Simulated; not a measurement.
System: Al₂O₃, space group Cmc2_1 (No. 36).

Structure:
```xyz
10
Lattice="4.8344 -2.7555 0.0000 4.8344 2.7555 0.0000 0.0000 0.0000 4.9296" Properties=species:S:1:pos:R:3 pbc="T T T"
Al    8.0436   -0.8853    4.5931
Al    1.6252   -0.8853    4.5931
Al    8.0436    0.8853    2.1283
Al    1.6252    0.8853    2.1283
O     4.8344   -1.5480    2.4113
O     7.5310   -0.6604    2.8965
O     2.1378   -0.6604    2.8965
O     7.5310    0.6604    0.4317
O     2.1378    0.6604    0.4317
O     4.8344    1.5480    4.8761
```

Calculation: all atoms of one element of a crystal moved along a line, all else fixed, by plane-wave density functional theory with PAW datasets, free energies less that of the undisturbed cell; scalar-relativistic. Level: r2SCAN, no spin polarisation.

```json
{"setting": "wave cutoff", "value": "500 eV"}
{"setting": "k mesh", "value": "6×6×6"}
{"setting": "occupations", "value": "Gaussian"}
{"setting": "smearing width", "value": "0.05 eV"}
{"setting": "k shift", "value": "(0, 0, 0) (mesh steps)"}
{"setting": "start", "value": "relaxed"}
{"setting": "moved element", "value": "O"}
{"setting": "direction", "value": "(-0.9669, -0.1917, -0.1684) (Cartesian unit vector)"}
```

What does the calculation give for the energy change and force along the direction (sum over moved atoms) against displacement? The displacement takes the values −0.100, −0.075, −0.050, −0.025, 0.000, 0.025, 0.050, 0.075, 0.100 Å.

The energy rises on both sides of the starting structure, which is therefore the lowest of these points. The energy change is 0.5893 eV/cell at displacement −0.100 Å and 0.6151 eV/cell at 0.100 Å; the lowest computed point is at displacement 0.000 Å (0.0000 eV/cell). The force along the direction (sum over moved atoms) falls from 11.8 eV/Å at displacement −0.100 Å to −12.6 eV/Å at 0.100 Å, and changes sign near 0.000 Å. The harmonic force constant k (E = k x²/2 near the start) is 119 eV/Å².

```json
{"displacement (Å)": "-0.100", "energy change (eV/cell)": "0.5893", "force along the direction (sum over moved atoms) (eV/Å)": "11.8"}
{"displacement (Å)": "-0.075", "energy change (eV/cell)": "0.3311", "force along the direction (sum over moved atoms) (eV/Å)": "8.8"}
{"displacement (Å)": "-0.050", "energy change (eV/cell)": "0.1472", "force along the direction (sum over moved atoms) (eV/Å)": "5.9"}
{"displacement (Å)": "-0.025", "energy change (eV/cell)": "0.0369", "force along the direction (sum over moved atoms) (eV/Å)": "2.9"}
{"displacement (Å)": "0.000", "energy change (eV/cell)": "0.0000", "force along the direction (sum over moved atoms) (eV/Å)": "0.0"}
{"displacement (Å)": "0.025", "energy change (eV/cell)": "0.0373", "force along the direction (sum over moved atoms) (eV/Å)": "-3.0"}
{"displacement (Å)": "0.050", "energy change (eV/cell)": "0.1505", "force along the direction (sum over moved atoms) (eV/Å)": "-6.1"}
{"displacement (Å)": "0.075", "energy change (eV/cell)": "0.3420", "force along the direction (sum over moved atoms) (eV/Å)": "-9.3"}
{"displacement (Å)": "0.100", "energy change (eV/cell)": "0.6151", "force along the direction (sum over moved atoms) (eV/Å)": "-12.6"}
```

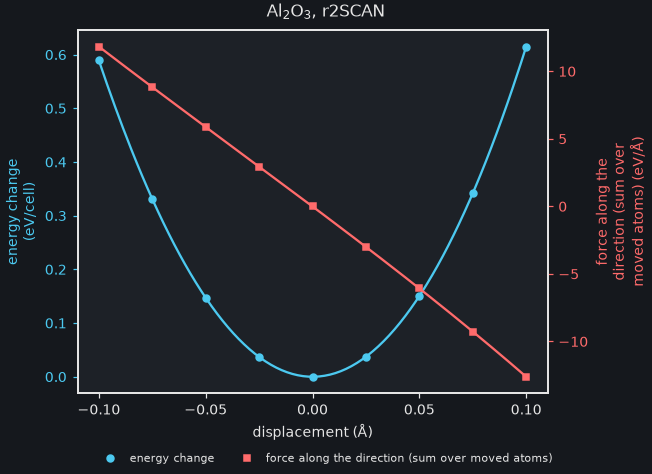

Time and hardware: 9 of the runs behind this (r2SCAN single point; inputs of 10 atoms) took 22 to 63 s of wall time each (median 48 s), on 2 threads of Arm Neoverse V1. Launch command: `dft run input.yaml --threads 2 --pin off --max-ram 5120MiB --backend cpu --events-out ev --progress --plain --runs-dir out`. The hosts were shared with other jobs. The program was a development build.
